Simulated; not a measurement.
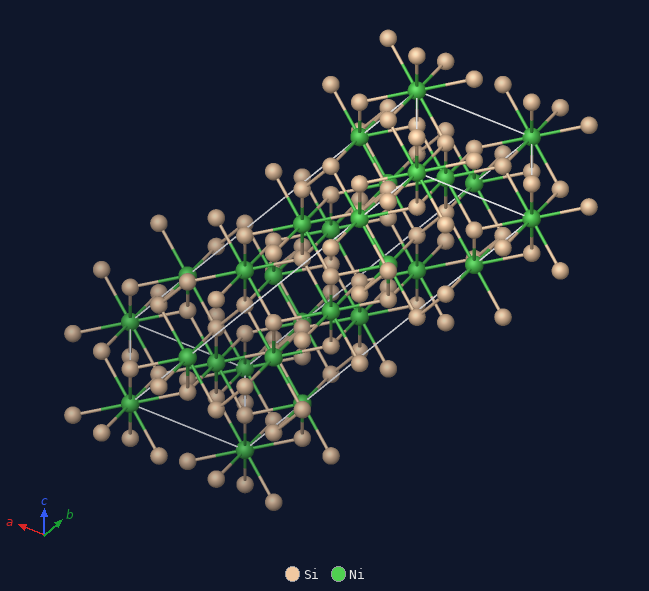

Ball-and-stick drawing of the structure, looking from a general direction. The wireframe shows the conventional unit cell. A few atoms beyond the faces are included.

Si₂Ni, space group Cmmm (No. 65), a = 5.39 Å, b = 19.06 Å, c = 3.81 Å, α = 90.00°, β = 90.00°, γ = 90.00°.

Run with an electronic-structure code, DFT PBEsol, scalar-relativistic, plane waves, PAW and these settings: a 420 eV plane-wave basis, k-points about 0.14 Å⁻¹ apart, Gaussian smearing of 0.15 eV, no spin polarisation (a spin-restricted run, not always the ground state).

**Classify it as metallic or gapped, with the value.**

No gap: in this calculation bands cross the Fermi level.

**How far is the cell from zero pressure?**

The computed pressure is 8.0 GPa (compressed: it would expand). The stress isn't hydrostatic: its largest component is 11.9 GPa in size.

It goes back to a structure as deposited in the Crystallography Open Database. The cell was then strained or its atoms displaced on purpose. It was run through an electronic-structure code as a DFT input.

At this level of theory the run's own cell isn't at rest (compressed, at 8 GPa and forces up to 8.9 eV/Å), so its distances can differ from those at equilibrium, the more so the softer the solid.

Run time: the PBEsol single point behind this (15 atoms in its input) needed 2.1 min on 2 threads of Intel Xeon Platinum 8259CL (Skylake/Cascade Lake), with a peak memory of 2.7 GiB. The command was `dft run input.yaml --threads 2 --pin off --max-ram 5120MiB --backend cpu --events-out ev --progress --plain --runs-dir out`. The host was shared, so the time is rough. The program was a development build.
